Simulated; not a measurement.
## Mending a single-point calculation on BaS

System: BaS (Fm-3m, 2 atoms in the cell, total charge +10).
Method of run A: DFT, PBE, plane waves, PAW, no spin polarisation.

The structure derives from an entry of the Crystallography Open Database. Some settings of this run were made unusual or wrong on purpose. Text and figures count atoms from 1; the logs count them from 0 in places.

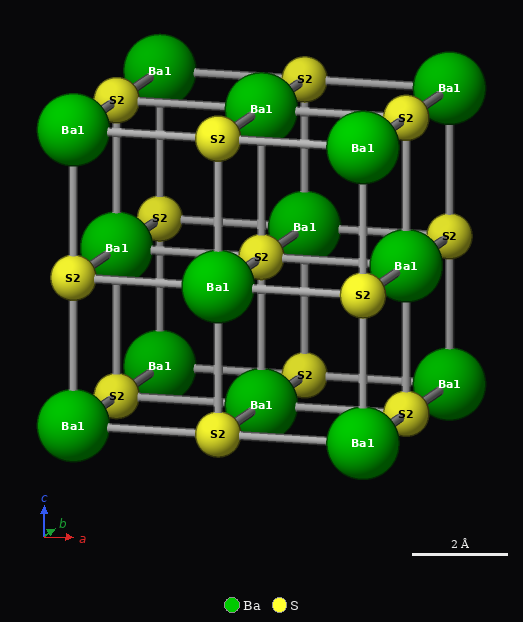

Fig. 1: The input geometry (ball-and-stick view of the cell 4 times as large as that of the calculation, set on its symmetry axes, seen slightly off an axis; atoms are numbered from 1 in the order of the input). Near neighbours in the crystal (not all of them lie inside the picture): Ba has 6 S at 3.19 Å; S has 6 Ba at 3.19 Å.

**Input file, run A**
```yaml
crystal:
  lattice:
    - [0.0, 3.19375, 3.19375]
    - [3.19375, 0.0, 3.19375]
    - [3.19375, 3.19375, 0.0]
  atoms:
    - { symbol: Ba, position: [0.0, 0.0, 0.0] }
    - { symbol: S, position: [0.5, 0.5, 0.5] }
basis:
  ecutwfc: 420
kpoints:
  mp_grid: { grid: [8, 8, 8] }
hamiltonian:
  xc: pbe
scf:
  occupations: { method: gaussian, width: 0.05 }
  max_iter: 100
output:
  forces: true
  eigenvalues: true
  stress: true
total_charge: 10
```

Command:
```bash
dft run input.yaml --threads 1 --pin off --max-ram 1228MiB --backend cpu --events-out ev --progress --plain --runs-dir out
```

Hardware: 1 thread of an x86-64 CPU, shared host.

**Output, shortened to warnings, some set-up lines, iterations and results (run A)**
```
Basis set: ecut = 420 eV, 1243 PW (Γ), exchange–correlation on 64×64×64 points (8 copies of the dense FFT grid, shifted against one another)
Symmetry: 48 space group operations
k-points: 29 of 512
Initial density: superposition of atomic densities (neutral atoms scaled as one to the charged cell's electrons: chi_scale 0, normalization atom), corrected by the library's trained network
[...]
SCF iter   1: F=—  HF=-6865.359714 eV  |F-HF|=—  |Δ(HF+E_count)|=         —  Δρ=1.93e-1  dr2=5.65e1  ethr=1.77e-3  ⟨swp⟩=12.3  Hψ=3767  notcnv=0
SCF iter   2: F=—  HF=-6848.279482 eV  |F-HF|=—  |Δ(HF+E_count)|=    1.71e1  Δρ=5.35e-2  dr2=2.37e0  ethr=1.77e-3  ⟨swp⟩=5.9  Hψ=977  notcnv=0  defer=1
SCF iter   3: F=—  HF=-6847.716445 eV  |F-HF|=—  |Δ(HF+E_count)|=   5.63e-1  Δρ=2.37e-2  dr2=4.49e-1  ethr=1.77e-3  ⟨swp⟩=2.5  Hψ=623  notcnv=0  defer=1
SCF iter   4: F=—  HF=-6847.632997 eV  |F-HF|=—  |Δ(HF+E_count)|=   8.34e-2  Δρ=4.66e-3  dr2=1.67e-2  ethr=1.77e-3  ⟨swp⟩=2.1  Hψ=417  notcnv=0
SCF iter   5: F=—  HF=-6847.627675 eV  |F-HF|=—  |Δ(HF+E_count)|=   5.32e-3  Δρ=9.60e-4  dr2=1.20e-3  ethr=2.78e-4  ⟨swp⟩=3.5  Hψ=360  notcnv=0  defer=1
SCF iter   6: F=—  HF=-6847.627316 eV  |F-HF|=—  |Δ(HF+E_count)|=   3.59e-4  Δρ=4.25e-4  dr2=2.89e-4  ethr=1.99e-5  ⟨swp⟩=1.0  Hψ=211  notcnv=0
SCF iter   7: F=—  HF=-6847.627198 eV  |F-HF|=—  |Δ(HF+E_count)|=   1.17e-4  Δρ=7.99e-5  dr2=1.04e-5  ethr=4.82e-6  ⟨swp⟩=1.1  Hψ=206  notcnv=0  defer=1
SCF iter   8: F=—  HF=-6847.627178 eV  |F-HF|=—  |Δ(HF+E_count)|=   2.00e-5  Δρ=5.80e-6  dr2=2.33e-8  ethr=1.67e-9  ⟨swp⟩=10.2  Hψ=1978  notcnv=0
SCF iter   9: F=-6847.627178 eV  HF=-6847.627178 eV  |F-HF|=2.69e-8  |Δ(HF+E_count)|=   1.39e-8  Δρ=4.44e-6  dr2=3.19e-8  ethr=3.88e-10  ⟨swp⟩=3.0  Hψ=628  notcnv=0
SCF 1 converged in 9 iterations: F = -6847.627178 eV  dr2 = 3.19e-8
SCF converged after 9 iterations
Free energy (F): -6847.627178 eV
Harris-Foulkes:  -6847.627178 eV  (|F-HF|=2.69e-8)
Internal energy: -6847.579423 eV  (E = F + TS)
E sigma→0 (E₀):  -6847.603301 eV
Entropy (-TS):   -0.047755 eV (-23.878 meV/atom)
Fermi energy:    -9.945548 eV
--- Per-component energies (eV) ---
  E_band       = -97.888098
  E_kinetic    = 105.884672
  E_local      = -243.073685  (includes V_loc(G=0)·N_el)
  E_nonlocal   = 64.344282
  E_hartree    = 41.823856
  E_xc         = -153.265786
  E_vxc        = -80.422571  (∫ρ·V_xc dr)
  E_paw        = -5813.055197  (= ΣΔE_a)
  E_vpaw       = -28.267630  (= ΣTr[D̂ρ^β])
  E_aug_tail   = -0.000001  (compensation charges beyond the density's cutoff)
  E_ewald      = -850.237565
  E_smearing   = -0.047755  (= −TS)
  E_closure    = -0.000000  (closes the sum)
  E_deformation_potential = 143.157824  (in the stress; not in F)
  Σ components = -6847.627178   (vs F -6847.627178, Δ=0.00e0)
--- Forces (eV/Å), atoms counted from 1 ---
  atom   1  Ba    -0.00000000     0.00000000    -0.00000000
  atom   2  S      0.00000000     0.00000000    -0.00000000
  max |Σ_I F_I| component: 2.07e-30 eV/Å
--- Stress (GPa, compression-positive) ---
       24.507291       0.000000       0.000000
        0.000000      24.507291      -0.000000
        0.000000      -0.000000      24.507291
  P = ⅓ Tr σ = 24.5073 GPa (245.073 kbar)
```

What should be changed in this input?

Answer. This input holds a deliberate fault: a charge that the system can't hold (`total_charge`). So large a charge makes the cell unphysical, and its energy depends on the uniform background. The run converged all the same; its numbers are those of the faulty input and shouldn't be used.

A run of the same system that converges differs from this input as follows (lines with − go, lines with + come):
```diff
-  max_iter: 100
-total_charge: 10
```

**Output, shortened to warnings, some set-up lines, iterations and results (run B)**
```
Basis set: ecut = 420 eV, 1243 PW (Γ), exchange–correlation on 64×64×64 points (8 copies of the dense FFT grid, shifted against one another)
Symmetry: 48 space group operations
k-points: 29 of 512
Initial density: superposition of atomic densities (neutral atoms: chi_scale 0, normalization atom), corrected by the library's trained network
[...]
SCF iter   1: F=—  HF=-6855.861304 eV  |F-HF|=—  |Δ(HF+E_count)|=         —  Δρ=6.46e-4  dr2=6.46e-4  ethr=1.77e-3  ⟨swp⟩=9.3  Hψ=2900  notcnv=0
SCF iter   2: F=—  HF=-6855.860916 eV  |F-HF|=—  |Δ(HF+E_count)|=   3.89e-4  Δρ=1.99e-4  dr2=2.69e-5  ethr=4.04e-6  ⟨swp⟩=2.2  Hψ=800  notcnv=0
SCF iter   3: F=—  HF=-6855.860925 eV  |F-HF|=—  |Δ(HF+E_count)|=   9.54e-6  Δρ=9.35e-5  dr2=4.13e-6  ethr=1.68e-7  ⟨swp⟩=2.2  Hψ=495  notcnv=0
SCF iter   4: F=—  HF=-6855.860929 eV  |F-HF|=—  |Δ(HF+E_count)|=   3.68e-6  Δρ=4.19e-5  dr2=2.51e-6  ethr=2.58e-8  ⟨swp⟩=2.3  Hψ=517  notcnv=0
SCF iter   5: F=—  HF=-6855.860928 eV  |F-HF|=—  |Δ(HF+E_count)|=   4.66e-7  Δρ=1.21e-5  dr2=2.05e-7  ethr=1.57e-8  ⟨swp⟩=2.0  Hψ=430  notcnv=0
SCF iter   6: F=-6855.860928 eV  HF=-6855.860928 eV  |F-HF|=3.74e-9  |Δ(HF+E_count)|=   3.07e-8  Δρ=2.03e-6  dr2=5.78e-9  ethr=6.25e-10  ⟨swp⟩=5.5  Hψ=1688  notcnv=0
SCF 1 converged in 6 iterations: F = -6855.860928 eV  dr2 = 5.78e-9
SCF converged after 6 iterations
Free energy (F): -6855.860928 eV
Harris-Foulkes:  -6855.860928 eV  (|F-HF|=3.74e-9)
Internal energy: -6855.860928 eV  (E = F + TS)
E sigma→0 (E₀):  -6855.860928 eV
Fermi energy:    6.893353 eV
--- Per-component energies (eV) ---
  E_band       = -50.915584
  E_kinetic    = 276.531436
  E_local      = -402.114349  (includes V_loc(G=0)·N_el)
  E_nonlocal   = 85.192399
  E_hartree    = 127.585162
  E_xc         = -266.703386
  E_vxc        = -224.985631  (∫ρ·V_xc dr)
  E_paw        = -5826.114625  (= ΣΔE_a)
  E_vpaw       = -40.710545  (= ΣTr[D̂ρ^β])
  E_aug_tail   = -0.000000  (compensation charges beyond the density's cutoff)
  E_ewald      = -850.237565
  E_smearing   = -0.000000  (= −TS)
  E_closure    = 0.000000  (closes the sum)
  Σ components = -6855.860928   (vs F -6855.860928, Δ=0.00e0)
--- Forces (eV/Å), atoms counted from 1 ---
  atom   1  Ba    -0.00000000    -0.00000000    -0.00000000
  atom   2  S      0.00000000    -0.00000000    -0.00000000
  max |Σ_I F_I| component: 3.02e-30 eV/Å
--- Stress (GPa, compression-positive) ---
        0.834472      -0.000000      -0.000000
        0.000000       0.834472      -0.000000
       -0.000000      -0.000000       0.834472
  P = ⅓ Tr σ = 0.8345 GPa (8.345 kbar)
```

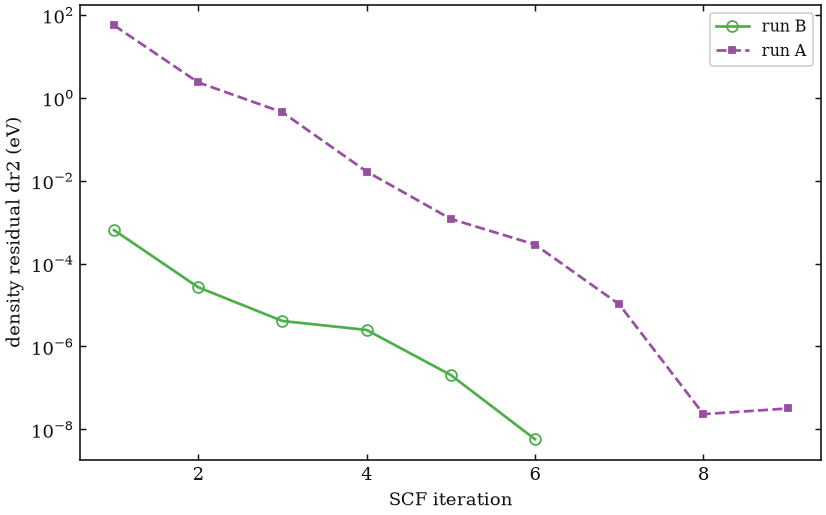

Fig. 2: Convergence of the two runs: density residual dr2 against the SCF iteration. Run B takes 6 iterations in all, and run A takes 9.

**The two runs side by side**

```tsv
quantity	run A	run B
outcome	converged	converged
free energy per atom (eV)	−3423.8136	−3427.9305
energy per atom, smearing taken to zero (eV)	−3423.8017	−3427.9305
gap on the mesh (eV)	0.00	2.21
pressure (GPa)	24.51	0.83
largest force (eV/Å)	0.000	0.000
SCF iterations	9	6
irreducible k-points	29	29
plane waves at Γ	1243	1243
wall time (shared host)	1.2 s	0.82 s
```

The total energies belong to different systems, so their difference says nothing on which is more stable or more accurate. A gap of 2.21 eV opens on the mesh, where run A has none. The pressure goes from 24.51 to 0.83 GPa. A charged cell is computed with a uniform neutralising background, so its energy and pressure depend on the cell and aren't those of a real crystal. The SCF takes 6 iterations against 9.
